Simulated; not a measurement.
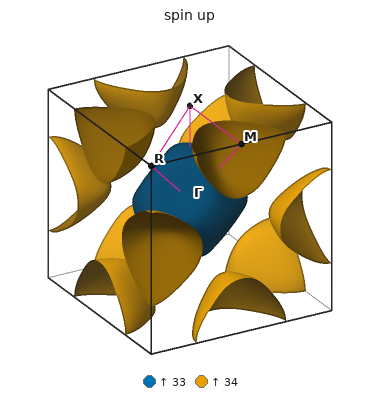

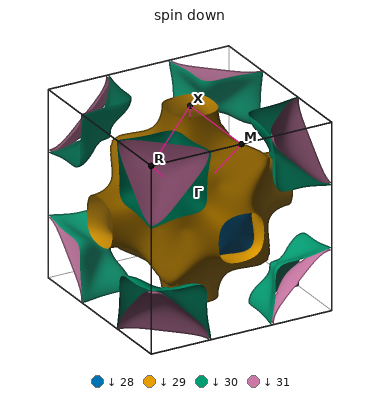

Spin-resolved Fermi surfaces of Mn$_{3}$GaC (Pm-3m); the net moment is 4.3 μB per cell, and spin up is the majority channel.

Theory: DFT LDA, scalar-relativistic, plane waves, PAW; levels and slopes on a dense k mesh at the converged density. Collinear spin polarisation. The levels come from a k mesh of 28×28×28 points. Unrelaxed database geometry (residual pressure −26 GPa). Sheets, masses and frequencies are those of this strained cell.

How do the two spin channels differ at the Fermi level?

Answer. Spin up has two and spin down four bands crossing, with 1.3 and 3.1 states/eV per cell, so (N↑ − N↓)/(N↑ + N↓) = −0.40.

The run ends with a net moment of 4.3 μB a cell, the order reached from its starting moments, not necessarily the lowest. Necks and pockets thinner than about two mesh steps aren't resolved, so separate pockets may in truth be joined.

The run behind this (5 atoms in its input) took 2.4 min (wall time) on 2 threads of Arm Neoverse N1, with a peak memory of 1.4 GiB. The host was shared with other jobs. The program was a development build.
